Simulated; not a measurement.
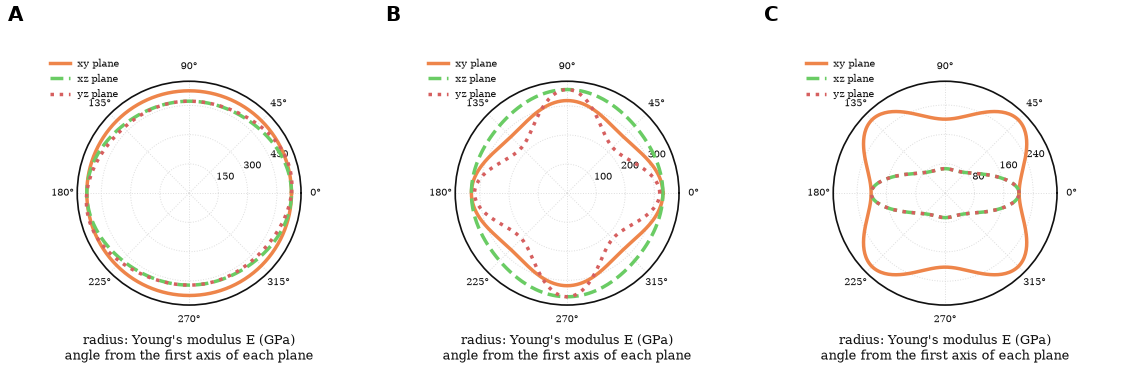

Each panel shows the Young's modulus as a function of direction in the xy, xz and yz planes for one of these solids: Al₂Ru, Fddd (No. 70), 13.4 Å³/atom, ions relaxed; B₆As, R-3m (No. 166), 8.9 Å³/atom, ions clamped; Ta₂Se, P4/nmm (No. 129), 18.0 Å³/atom, ions relaxed.

Calculation: elastic stress-strain coefficients at zero temperature from small strains of the given cell, Voigt order xx yy zz yz xz xy, Cartesian axes of the cell vectors; plane waves with PAW datasets, Γ-centred k mesh. Level: LDA, no spin polarisation.

Match the panels to the solids.

Answer. A is B₆As (E along x, y, z: 525, 525, 471 GPa); B is Al₂Ru (E along x, y, z: 329, 318, 356 GPa); C is Ta₂Se (E along x, y, z: 202, 202, 66.7 GPa).

For Al₂Ru, limits of the calculation: a crossing between the sampled k points may be missed.

For Ta₂Se, limits of the calculation: metal sensitive to the k mesh.

Cost: 3 timed runs behind this (LDA elastic-constant; inputs of 6 to 14 atoms) took 75 s to 11 min of wall time each, on 2 to 4 threads of various AMD EPYC and Intel Xeon processors. The hosts were shared with other jobs. The program was a development build.
